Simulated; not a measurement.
A structure file:

```xyz
6
Lattice="5.3136 0.0000 0.0000 -2.6568 4.6017 0.0000 0.0000 0.0000 3.1959" Properties=species:S:1:pos:R:3 pbc="T T T"
Zr    2.6568    1.5339    1.5979
Zr    0.0000    3.0678    1.5979
Zr    0.0000    0.0000    0.0000
O     1.5809    2.7382    0.0000
O     2.1518    0.0000    0.0000
O     4.2377    1.8635    0.0000
```

**Say what kind of structure these coordinates give.**

Its composition is ZrO. The lattice is primitive hexagonal and the space group P-62m (No. 189). Counting shared atoms by their share gives 3 Zr, 3 O, or 6 atoms. Numbers of contacts at bonding distance: Zr 5 to 11 (mean 9.0) and O 5. Some metal-metal contacts may not be counted.

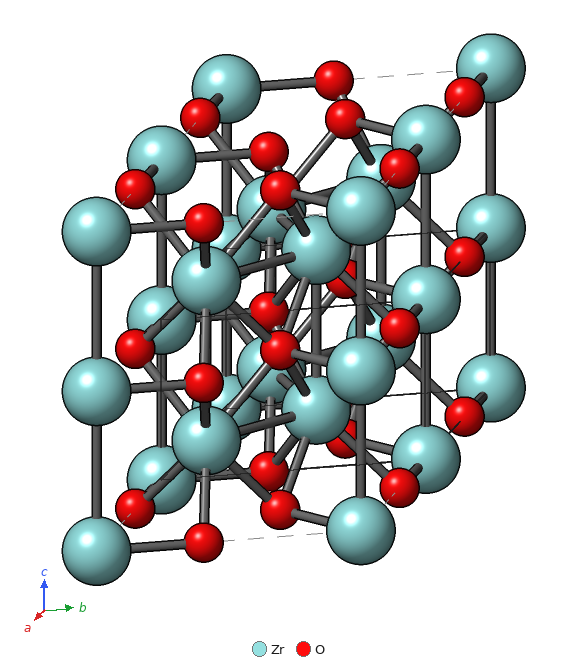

An orthographic ball-and-stick view of the structure, slightly off an axis. 2×1×2 cells are drawn; the solid outline is the conventional unit cell. Colours: zirconium light teal, oxygen red.

It goes back to a structure listed in the Materials Project, with elements exchanged, so it need not be a known form of the compound. This is the structure after a relaxation with DFT PBE, scalar-relativistic, plane waves, PAW.

Cost: the PBE cell relaxation behind this (6 atoms in its input) took 48 s of wall time on one thread of Intel Xeon 6975P-C (Granite Rapids), with a peak memory of 0.58 GiB. Launch command: `dft run input.yaml --threads 1 --pin off --max-ram 2560MiB --backend cpu --events-out ev --progress --plain --runs-dir out`. The host was shared with other jobs. The program was a development build.
